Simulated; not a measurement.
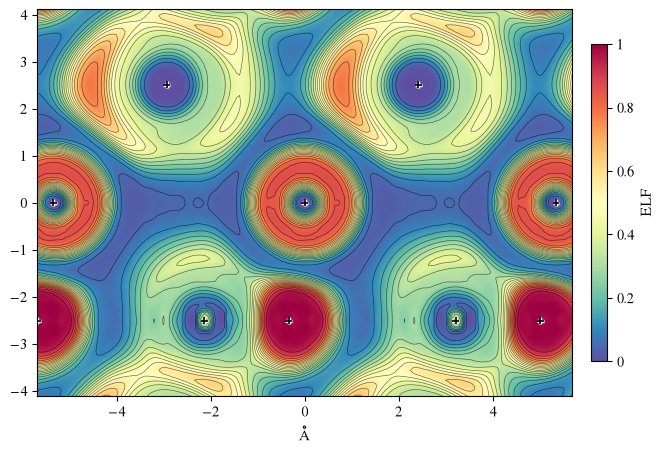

The ELF on a plane through atoms (crosses mark nuclei in the plane).

Theory: DFT LDA, scalar-relativistic, plane waves, PAW.

Candidates:
A. ScF3, a = 4.01 Å, b = 4.01 Å, c = 4.01 Å, α = 90.00°, β = 90.00°, γ = 90.00°. Space group P4mm; changed on purpose from its base cell (all F atoms moved +0.050 Å, as atom 2 towards its neighbour atom 1 (Sc) at 2.006 A); not relaxed (largest force 0.4 eV/Å); computed pressure about −3 GPa in this cell.
B. SrGaSnH, a = 4.35 Å, b = 4.35 Å, c = 5.35 Å, α = 90.00°, β = 90.00°, γ = 120.00°. Space group P3m1; changed on purpose from its base cell (strain -0.030 along x and y, +0.030 along z, atoms carried along).

**Which candidate gave the map?**

Candidate B: SrGaSnH on the (110) plane of the conventional cell, which holds Sr, Ga, Sn and H. Ga–H (1.80 Å): the ELF climbs to about 1 towards the hydrogen. Sr–H (2.53 Å): the ELF climbs to about 1 towards the hydrogen; an ionic contact to a hydride ion.

Cost: of two timed runs behind this (LDA single point; inputs of 4 atoms), the shorter needed 8.8 s of wall time and the longer 41 s, on one thread of Arm Neoverse V1. The hosts were shared with other jobs. The program was a development build.
